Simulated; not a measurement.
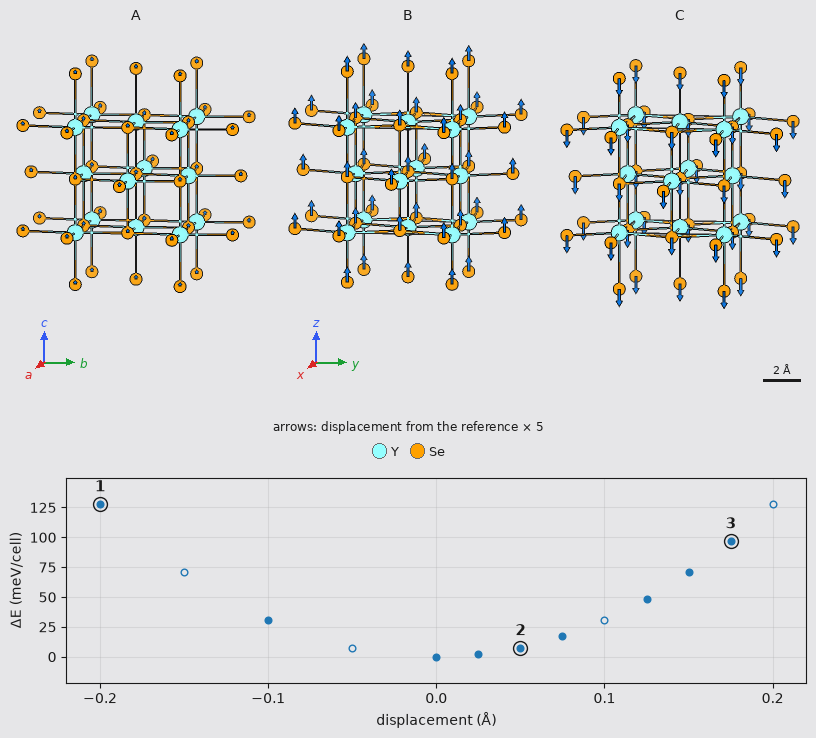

A scan of a crystal of YSe (Fm-3m): the whole Se sublattice is shifted rigidly, along Cartesian [0 0 1], all else fixed. The frames are shuffled; the numbered points of the plot belong to them. Hollow markers are points alike by symmetry, not computed again. The picture is a ball-and-stick view of the conventional cell (4 times the calculation's cell), seen along the a axis, with a slight tilt. Blue arrows: displacements from the reference. Lengths and directions refer to the drawn axes.

Method: DFT PBEsol, scalar-relativistic, plane waves, PAW. Set-up: plane-wave cutoff 420 eV; k-point mesh 14 × 14 × 14; occupations gaussian; smearing width 0.15 eV; no spin polarisation. Energies (free energies at the smearing named) are counted from the cell as listed in its source, which wasn't relaxed.

Question: Match the frames to the points.

Answer: Point 1 is frame C (the displacement −0.20 Å, 128.1 meV/cell); 2 is frame A (the displacement 0.05 Å, 7.7 meV/cell); 3 is frame B (the displacement 0.175 Å, 97.1 meV/cell). Of the computed points the lowest is at the displacement 0.00 Å, 0.0 meV/cell. The end points stand at 128.1 meV/cell (−0.20 Å) and 128.1 meV/cell (0.20 Å). The curvature at zero is about 6.2 eV/Å² per cell. The well is symmetric. At the highest point the shortest interatomic distance is 2.67 Å, against 2.88 Å in the reference. The distortion takes the space group from Fm-3m to I4mm.

Time and hardware: 9 of the runs behind this (PBEsol single point; inputs of 2 atoms) took 5.6 to 21 s of wall time each (median 15 s), on one thread of Arm Neoverse V2. Launch command: `dft run input.yaml --threads 1 --pin off --max-ram 2560MiB --backend cpu --events-out ev --progress --plain --runs-dir out`. The hosts were shared, so the times are rough. The program was a development build.
